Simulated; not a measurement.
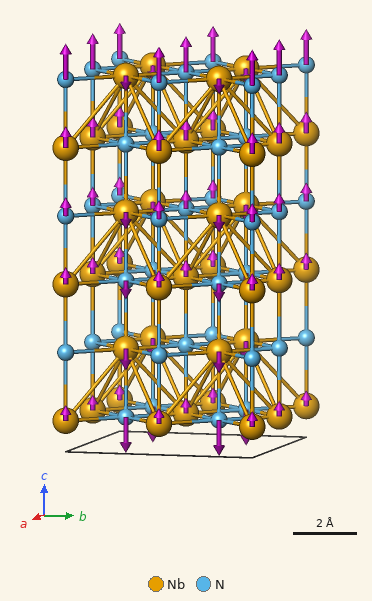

This is a relaxation of a slab of composition NbN (cut from the Fm-3m phase). The starting structure is drawn; purple arrows show the displacements, 5 times their true length.

The picture is a ball-and-stick view of the 2 × 2 repeat of the cell, outlined in the plane, without the vacuum, seen slightly off an axis.

Case: (1 0 0) slab, atoms relaxed. The slab is the (1 0 0) face of NbN.

The calculation used an electronic-structure code, DFT PBEsol, scalar-relativistic, plane waves, PAW. Set-up: plane-wave cutoff 420 eV; k-point mesh 11 × 11 × 1; occupations gaussian; smearing width 0.1 eV; no spin polarisation; dipole correction; atoms relaxed in a fixed cell; force threshold 0.02 eV/Å; at most 60 steps.

Question: Atoms of which element are displaced furthest, and by how much?

Answer: Nitrogen: up to 0.23 Å, against 0.14 Å for niobium.

Question: Describe the change and its energy.

Answer: The largest moves relative to the structure's centre, 0.23 Å, are those of N atoms. By element the largest moves are N 0.23 Å, Nb 0.14 Å. The lattice vectors keep their values. Some distances before and after: Nb–Nb 3.097 → 3.279 Å, Nb–Nb 3.097 → 2.933 Å, N–Nb 2.190 → 2.279 Å, N–Nb 2.190 → 2.112 Å. Among the angles between lasting bonds that change: Nb–N–Nb 180.0° → 162.8°, Nb–N–Nb 180.0° → 167.8°, Nb–N–Nb 90.0° → 81.4°. The energy falls by 0.937 eV per cell of the calculation in 6 geometry steps. Largest force component: 2.5 eV/Å at the start, 0.011 eV/Å at the end.

Timing: the PBEsol relaxation behind this (12 atoms in its input) needed 5.8 min (wall time) on one thread (processor not recorded). The program was a development build.
